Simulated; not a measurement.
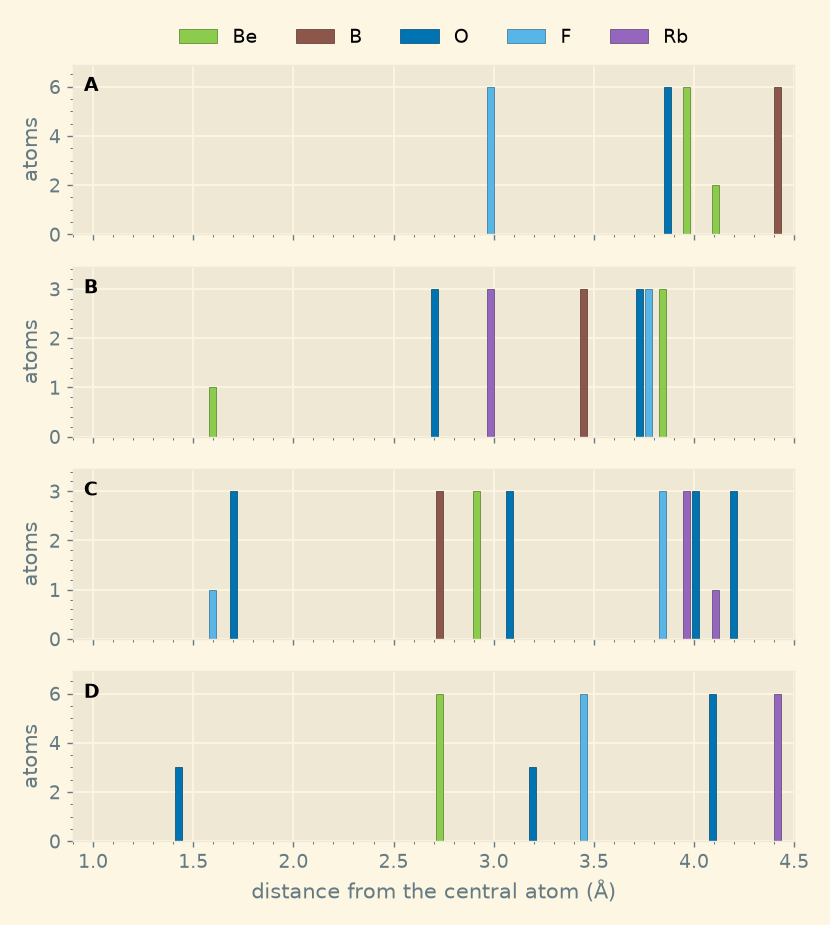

Neighbour shells computed from the structure of RbBe2BO3F2: each bar gives the number of atoms of one element at one distance (within 0.03 Å) from a central atom. Basis of the simulation: the input geometry of an electronic-structure calculation (not necessarily at equilibrium).

```
a = 4.617 Å, b = 4.617 Å, c = 21.125 Å, α = 90.00°, β = 90.00°, γ = 120.00°
Rb1  0.0000  0.0000  0.0000
Be2  0.3333  0.6667  0.8611
Be3  0.0000  0.0000  0.8056
B4  0.6667  0.3333  0.8333
O5  0.6667  0.0246  0.8333
O6  0.3579  0.3333  0.8333
O7  0.9754  0.6421  0.8333
F8  0.3333  0.6667  0.9367
F9  0.0000  0.0000  0.7299
Rb10  0.6667  0.3333  0.3333
Be11  0.0000  0.0000  0.1944
Be12  0.6667  0.3333  0.1389
B13  0.3333  0.6667  0.1667
O14  0.3333  0.3579  0.1667
O15  0.0246  0.6667  0.1667
O16  0.6421  0.9754  0.1667
F17  0.0000  0.0000  0.2701
F18  0.6667  0.3333  0.0633
Rb19  0.3333  0.6667  0.6667
Be20  0.6667  0.3333  0.5278
Be21  0.3333  0.6667  0.4722
B22  0.0000  0.0000  0.5000
O23  0.0000  0.6913  0.5000
O24  0.6913  0.0000  0.5000
O25  0.3087  0.3087  0.5000
F26  0.6667  0.3333  0.6034
F27  0.3333  0.6667  0.3966
```

Which atom of the list is the centre of each panel?

Answer. panel A: Rb1 (or an equivalent site: Rb10, Rb19); panel B: F8 (or an equivalent site: F9, F17, F18, F26, F27); panel C: Be2 (or an equivalent site: Be3, Be11, Be12, Be20, Be21); panel D: B4 (or an equivalent site: B13, B22).

List the closest shells (up to six) of each central atom.

Answer. Panel A: 6 F at 2.98 Å, 6 O at 3.87 Å, 6 Be at 3.96 Å, 2 Be at 4.11 Å, 6 B at 4.42 Å
Panel B: 1 Be at 1.60 Å, 3 O at 2.71 Å, 3 Rb at 2.98 Å, 3 B at 3.45 Å, 3 O at 3.73 Å, 3 F at 3.78 Å
Panel C: 1 F at 1.60 Å, 3 O at 1.70 Å, 3 B at 2.73 Å, 3 Be at 2.91 Å, 3 O at 3.08 Å, 3 F at 3.84 Å
Panel D: 3 O at 1.43 Å, 6 Be at 2.73 Å, 3 O at 3.19 Å, 6 F at 3.45 Å, 6 O at 4.09 Å, 6 Rb at 4.42 Å

Cost: the PBEsol dynamics run behind this (36 atoms in its input) took 9.6 min of wall time on 2 threads of AMD EPYC 9R45 (Zen 5). The command was `dft run input.yaml --threads 2 --pin off --max-ram 5120MiB --backend cpu --events-out ev --progress --plain --runs-dir out`. The host was shared with other jobs. The program was a development build.
